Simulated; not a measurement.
System: LaTaO₄ (amorphous cell).

Input

```
crystal:
  lattice:
    - [6.9952094278, 0.0, 0.0]
    - [0.0, 6.9952094278, 0.0]
    - [0.0, 0.0, 6.9952094278]
  atoms:
    - { symbol: La, position: [0.864492619, 0.3355208345, 0.9037124374] }
    - { symbol: La, position: [0.5337048798, 0.1613644966, 0.3153558083] }
    - { symbol: La, position: [0.0296432203, 1.0304123649, 0.4556919642] }
    - { symbol: La, position: [0.2949083844, 0.6247395304, 0.1126514085] }
    - { symbol: O, position: [0.8636744632, 0.9409824034, 0.7254353481] }
    - { symbol: O, position: [0.9692580782, 0.0380190059, 0.1054932216] }
    - { symbol: O, position: [0.4971116161, 0.5346312615, 0.3933270903] }
    - { symbol: O, position: [0.2814378019, 0.9054412154, -0.0447230866] }
    - { symbol: O, position: [0.3590431703, 0.0166477784, 0.5588326937] }
    - { symbol: O, position: [0.9340811787, 0.6249371463, 0.0638455852] }
    - { symbol: O, position: [0.6136588559, 0.0755591723, 0.9854420206] }
    - { symbol: O, position: [0.553398793, 0.2989894507, 0.7108532633] }
    - { symbol: O, position: [0.0767728123, 0.7066429218, 0.3899228816] }
    - { symbol: O, position: [0.8010412247, 0.5480098017, 0.6200126954] }
    - { symbol: O, position: [0.2602206466, 0.5614542704, 0.7710656596] }
    - { symbol: O, position: [0.3207967838, 0.2870804833, 0.0761202843] }
    - { symbol: O, position: [0.7046054731, 0.8389304709, 0.2909526109] }
    - { symbol: O, position: [0.1108385527, 0.2217006359, 0.7325040554] }
    - { symbol: O, position: [0.8258720782, 0.3333690829, 0.2895557893] }
    - { symbol: O, position: [0.5950028688, 0.6708856676, 0.9100574776] }
    - { symbol: Ta, position: [0.4975411144, 0.5585258869, 0.670126205] }
    - { symbol: Ta, position: [0.8063287663, 0.8709743522, 0.9739841933] }
    - { symbol: Ta, position: [0.3447987252, 0.1262960688, 0.8363878123] }
    - { symbol: Ta, position: [0.8315780842, 0.6017658491, 0.3582460744] }
basis:
  ecutwfc: 420
kpoints:
  mp_grid: { grid: [2, 2, 2] }
hamiltonian:
  xc: pbesol
scf:
  occupations: { method: gaussian, width: 0.05 }
  n_extra_bands: 168
output:
  forces: true
  stress: true
  eigenvalues: true
  populations: true
  dos: { projected: true, de: 0.05 }
  bader: true
  write_density: true
  write_potential: true
  elf: true
  volumetric_format: npy
```

Run with:

```sh
dft run input.yaml --threads 8 --pin off --max-ram 14336MiB --backend cpu --events-out ev --progress --plain --runs-dir out
```

Not relaxed (largest force component 0.5 eV/Å).

The calculation used DFT PBEsol, scalar-relativistic, plane waves, PAW.

What will maps of the valence pseudo-density and electron localisation function show?

Ta–O (1.97 Å): ρ at the midpoint is about 0.96 e/Å³; the ELF peaks at about 0.80 in the valence shell of O, 0.6 Å from its nucleus, and drops to about 0.25 between the two atoms; no shared electron pair shows on this line.
Bader's partition of the density gives La +2.10, O −1.30 to −1.08 and Ta +2.72 to +2.83 e.

Does the calculation make it a metal, or give it a gap?

It is gapped, with a Kohn–Sham gap of 3.2 eV on the k-point mesh (the band edges may lie off the mesh, which would make the gap smaller).

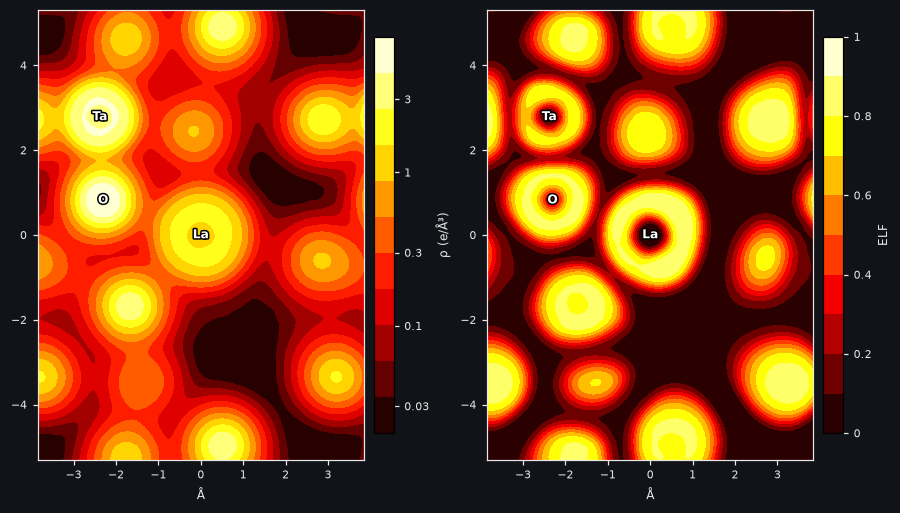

Computed valence pseudo-density and electron localisation function on the (110) plane of the calculation cell, in this order. Atoms just off the plane (O, 0.4 Å away) can leave unmarked features too.

The PBEsol single point behind this (24 atoms in its input) took 41 s on 8 threads of Arm Neoverse V1, with a peak memory of 2.7 GiB. The host was shared, so the time is rough. The program was a development build.
